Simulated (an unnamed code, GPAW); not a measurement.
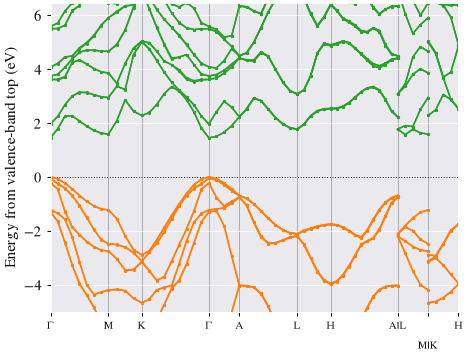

Band structure. Energies are counted from the top of the valence band.

> Which of these calculations gave it?
A. wurtzite GaP, space group P6_3mc (No. 186), 4 atoms in the cell (a = 3.842 Å, c = 6.333 Å (hexagonal axes)); revPBE+SOC
B. C, space group P6_3/mmc, 8 atoms in the cell (a = 2.522 Å, c = 8.237 Å (hexagonal axes)); r2SCAN
C. rocksalt LaP, space group Fm-3m, 2 atoms in the primitive cell (cubic a = 6.025 Å); PBEsol

A. The material is gapped. The gap along this path is 1.45 eV and direct: both edges lie at Γ. The top valence band spans 2.9 eV and the lowest conduction band 1.9 eV. The direct gaps are 2.81 eV at M, 3.89 eV at L and 2.92 eV at A. A hexagonal (primitive) lattice: the path Γ–M–K–Γ–A–L–H–A|L–M|K–H runs through the special points of its Brillouin zone.

Level of theory: revPBE, the program's PAW data sets (release 1.2.1) made for this functional, spin-orbit coupling, no magnetisation, 6×6×3 k mesh, 600 eV cutoff, Fermi-Dirac smearing of 0.05 eV; code GPAW 26.7.0.

Spin-orbit coupling was added after a scalar SCF, so levels and gaps hold it while energy, forces, pressure and moments don't. This program's spin-orbit splittings come out too wide for heavy elements. LDA, GGA and most meta-GGA functionals understate gaps. The cell is at 6 GPa in this functional. The usual form of GaP is zincblende. The potentials hold the d shell of Ga in the core, which widens gaps.

Cost: revPBE band structure in GPAW (4 atoms), 25 s on one thread; r2SCAN band structure in GPAW (8 atoms), 3.2 min on one thread. Each time covers all that its run computed. The hosts were shared.
